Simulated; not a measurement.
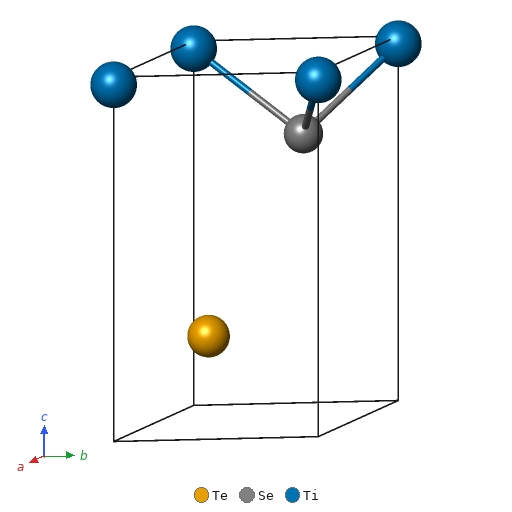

System: TiTeSe, space group P3m1 (No. 156). The picture shows the conventional cell.

Starting cell:
```yaml
crystal:
  lattice:
    - [3.68513, 0.00000, 0.00000]
    - [-1.84256, 3.19141, 0.00000]
    - [0.00000, 0.00000, 6.63475]
  atoms:
    - { symbol: Te, position: [0.66667, 0.33333, 0.25167] }
    - { symbol: Se, position: [0.33333, 0.66667, 0.76962] }
    - { symbol: Ti, position: [0.00000, 0.00000, 0.97872] }
```

How it was computed, with an electronic-structure code: plane-wave DFT, no spin polarisation; energies at scaled volumes of the given cell, shape and fractions fixed, counted from the fit's minimum, third-order Birch-Murnaghan fit. Level: r2SCAN.

```tsv
setting	value
k mesh	8×8×4
occupations	Fermi–Dirac
smearing width	0.05 eV
potentials	built-in PAW
wave cutoff	500 eV
density cutoff	2000 eV
```

What does the calculation give for the energy and pressure against volume? The volume takes the values 24.45, 24.97, 25.49, 26.01, 26.53, 27.05, 27.57 Å³/atom.

A third-order Birch–Murnaghan fit gives V0 = 25.98 Å³/atom, B0 = 70.6 GPa and B′ = 4.1. The energy is 22.06 meV/atom at volume 24.45 Å³/atom and 19.35 meV/atom at 27.57 Å³/atom; the lowest computed point is at volume 26.01 Å³/atom (0.01 meV/atom), in a single well. The pressure falls from 4.86 GPa at volume 24.45 Å³/atom to −3.71 GPa at 27.57 Å³/atom, and changes sign near 25.98 Å³/atom.

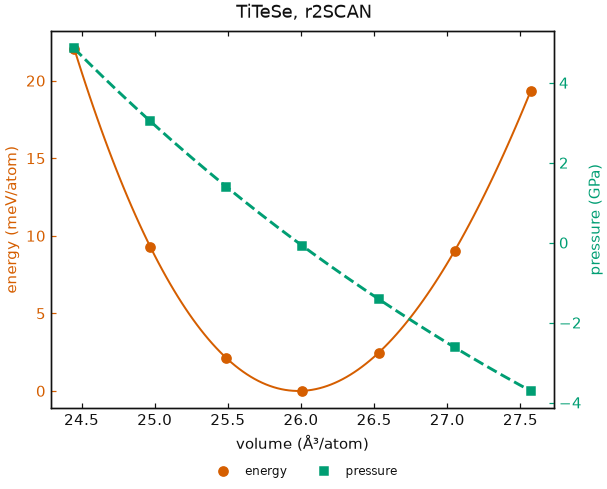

Caveats: the atomic fractions, and in a volume scan the shape, are frozen while scaling, which makes layered, chain and framework solids too stiff.

The r2SCAN equation of state behind this (3 atoms in its input) took 66 s of wall time on 2 threads of Arm Neoverse V2. The host was shared with other jobs. The program was a development build.
